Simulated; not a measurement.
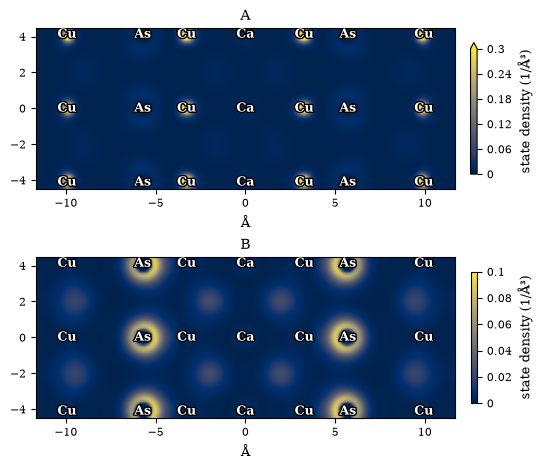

CaCu4As2: densities of the states in two energy windows, on the (11̄0) plane of the conventional cell.

Space group R-3m; the calculation finds a residual pressure of about 3 GPa at this fixed cell. The cell comes from a database of computed structures, not from a measurement.

Level of theory: DFT PBE, scalar-relativistic, plane waves, PAW.

In a PAW calculation such maps are meaningful between the atoms, not at the nuclei.

```xyz
21
Lattice="4.1196 0.0000 0.0000 -2.0598 3.5676 0.0000 0.0000 0.0000 22.6604" Properties=species:S:1:pos:R:3 pbc="T T T"
Ca    2.0598    1.1892    7.5534
Ca    0.0000    2.3784   15.1070
Ca    0.0000    0.0000    0.0000
Cu    2.0598    1.1892   10.8287
Cu    0.0000    2.3784   18.3823
Cu    0.0000    0.0000    3.2753
Cu    2.0598    1.1892   20.2736
Cu    0.0000    0.0000   12.7202
Cu    0.0000    2.3784    5.1668
Cu    0.0000    0.0000   19.3850
Cu    2.0598    1.1892    4.2781
Cu    0.0000    2.3784   11.8317
Cu    2.0598    1.1892   17.4936
Cu    0.0000    0.0000    9.9402
Cu    0.0000    2.3784    2.3868
As    2.0598    1.1892   13.2677
As    0.0000    2.3784   20.8213
As    0.0000    0.0000    5.7143
As    0.0000    0.0000   16.9461
As    2.0598    1.1892    1.8391
As    0.0000    2.3784    9.3927
```

### Match the panels to the energy ranges (zero at the Fermi level): −12.8 to −11.3 eV and −1.2 to 0.0 eV.

Panel A: −1.2 to 0.0 eV, the filled states just under the Fermi level, mainly As 4p (50 %) and Cu 3d (45 %).
Panel B: −12.8 to −11.3 eV, a separate group of bands, mainly As 4s (75 %) and Cu 4s (15 %).
The characters are Löwdin shares on a minimal set of atomic orbitals.

Of two timed runs behind this (inputs of 7 atoms), the shorter needed 2.4 min of wall time and the longer 3.1 min, on 2 threads of Arm Neoverse N1. Launch command: `dft run input.yaml --threads 2 --pin off --max-ram 4096MiB --backend cpu --events-out ev --progress --plain --runs-dir out`. The hosts were shared, so the times are rough. The program was a development build.
